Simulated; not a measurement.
System: MoS$_{2}$.

Input

```
crystal:
  lattice:
    - [3.1747251146, 0.0, 0.0]
    - [-1.5873625573, 2.7493925993, 0.0]
    - [0.0, 0.0, 14.7599134777]
  atoms:
    - { symbol: Mo, position: [0.6666666667, 0.3333333333, 0.25] }
    - { symbol: Mo, position: [0.3333333333, 0.6666666667, 0.75] }
    - { symbol: S, position: [0.6666666667, 0.3333333333, 0.6444804121] }
    - { symbol: S, position: [0.3333333333, 0.6666666667, 0.3555195879] }
    - { symbol: S, position: [0.6666666667, 0.3333333333, 0.8555195879] }
    - { symbol: S, position: [0.3333333333, 0.6666666667, 0.1444804121] }
basis:
  ecutwfc: 420
kpoints:
  mp_grid: { grid: [12, 12, 2] }
hamiltonian:
  xc: pbe
scf:
  occupations: { method: gaussian, width: 0.02 }
output:
  forces: true
  stress: true
  eigenvalues: true
  write_density: true
  write_potential: true
  elf: true
  volumetric_format: npy
relax:
  adjacent_minimum: "off"
  f_tol: 0.008
  max_steps: 50
  cell: { stress_tol: 0.08, p_target: 1.0 }
```

Launched as:

```sh
dft run input.yaml --threads 1 --pin off --max-ram 2560MiB --backend cpu --events-out ev --progress --plain --runs-dir out
```

Below, planes, directions and counts refer to the conventional cell (a = 3.18 Å, b = 3.18 Å, c = 12.99 Å, α = 90.00°, β = 90.00°, γ = 120.00°).

The fields are those of the run's last geometry, not of the input's.

Space group P6₃/mmc; a cell that goes back to a database of computed crystals (as listed there, or changed since), not necessarily the ambient phase; computed without spin polarisation.

These are results of DFT PBE, scalar-relativistic, plane waves, PAW, not measurements.

Q: Predict the valence pseudo-density and electron localisation function between the atoms.

A: Mo–S (2.41 Å): ρ at the midpoint is about 0.6 e/Å³; the ELF peaks at about 0.85 in the valence shell of S, 0.8 Å from its nucleus, and is about 0.45 at the midpoint.

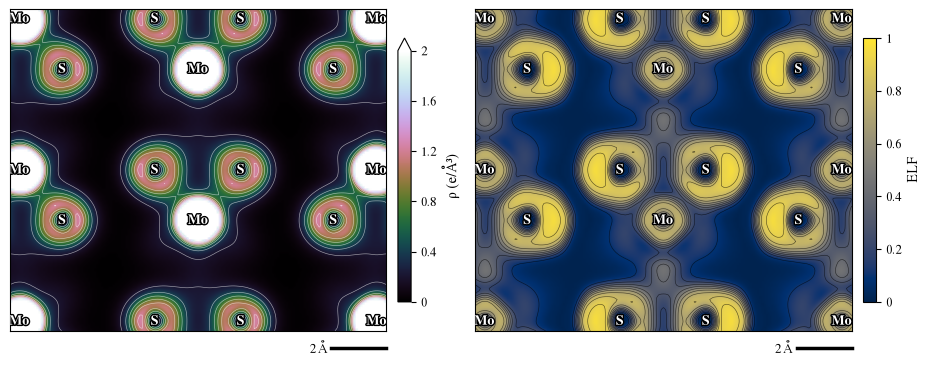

Computed valence pseudo-density and electron localisation function on the (110) plane of the conventional cell, in this order. 

Run time: the run behind this (6 atoms in its input) took 40 s of wall time on one thread of Intel Xeon 6975P-C (Granite Rapids), with a peak memory of 0.51 GiB. The host was shared, and the program was a development build.
